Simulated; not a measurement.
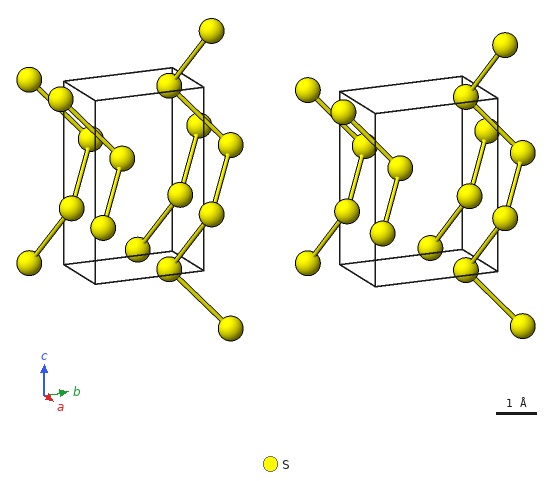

Two geometries of solid S (a generated structure, set up in P3_121) (coarse preliminary run), drawn at one scale. One is the start of a relaxation, the other its converged end. A ball-and-stick model of the cell of the calculation, seen slightly off an axis.

All numbers below come from DFT PBE+D3(BJ), scalar-relativistic, plane waves, PAW. Set-up: plane-wave cutoff 420 eV; k-point mesh 6 × 6 × 4; occupations gaussian; smearing width 0.1 eV; no spin polarisation; cell and atoms relaxed; force threshold 0.05 eV/Å; at most 60 steps.

Which geometry has the lower energy?

Answer. The right one is the relaxed one. Case: Se → S on all its sites, cell and atoms relaxed. After 5 accepted moves (7 points after the start) the energy has fallen by 134 meV per atom. The largest force component goes from 1.2 to 0.036 eV/Å. Pressure: −3.06 GPa at the start and 0.37 GPa at the end. The line search rejected the trial step at point 2 of the run, counted from 0. At 1 point the geometry stayed and the basis and grid were re-selected for the new cell (energy shift of 1.8 meV per atom at most each time). The largest moves relative to the cell, 0.19 Å, are those of S atoms. The volume changes by +20.4 %, with a = b 3.726 → 4.208 Å (+12.9 %), c 4.699 → 4.434 Å (−5.6 %). Some distances before and after: S–S 2.929 → 3.363 Å, S–S 2.237 → 2.089 Å. The space group stays P3_121 (No. 152). The run took 12 s on 1 thread of AMD EPYC 7R43 64-Core Processor (Zen 3), with other jobs on the host, peak memory 0.38 GiB.
